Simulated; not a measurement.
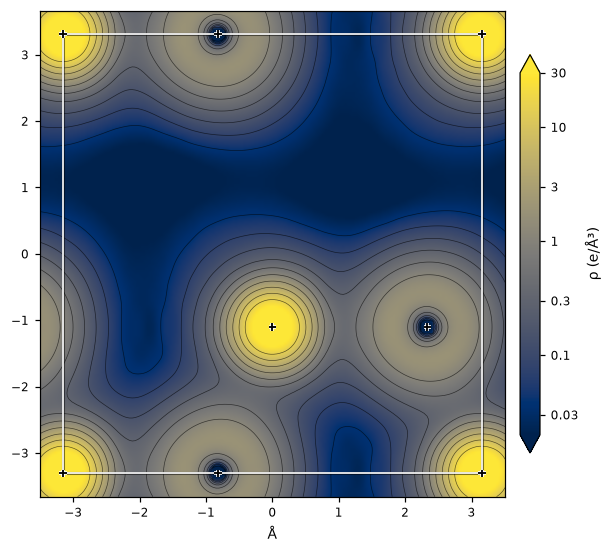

The valence pseudo-density on a plane through atoms (crosses mark nuclei in the plane).

The calculation used an electronic-structure code, DFT PBE, scalar-relativistic, plane waves, PAW.

Candidates:
A. CuCl, a = 3.82 Å, b = 3.82 Å, c = 6.31 Å, α = 90.00°, β = 90.00°, γ = 120.00°. Space group P6₃mc; computed without spin polarisation.
B. TlIn$_{15}$P$_{16}$ (cell charge −1, with a compensating background) (cell with a defect), a = 10.32 Å, b = 10.32 Å, c = 10.32 Å, α = 109.47°, β = 109.47°, γ = 109.47°. The program warned that a starting moment wasn't kept; spin-polarised, but the moments vanished.

Which system is this?

Answer. Candidate A: CuCl on the (110) plane of the conventional cell, which holds Cu and Cl. Cu–Cl (2.33 Å): ρ is about 0.43 e/Å³ halfway.

Timing: of two timed runs behind this, the shorter took 28 s of wall time and the longer 54 s, on 4 threads of Intel Xeon 6975P-C (Granite Rapids) or Intel Xeon Platinum 8488C (Sapphire Rapids). Shared hosts; development build.
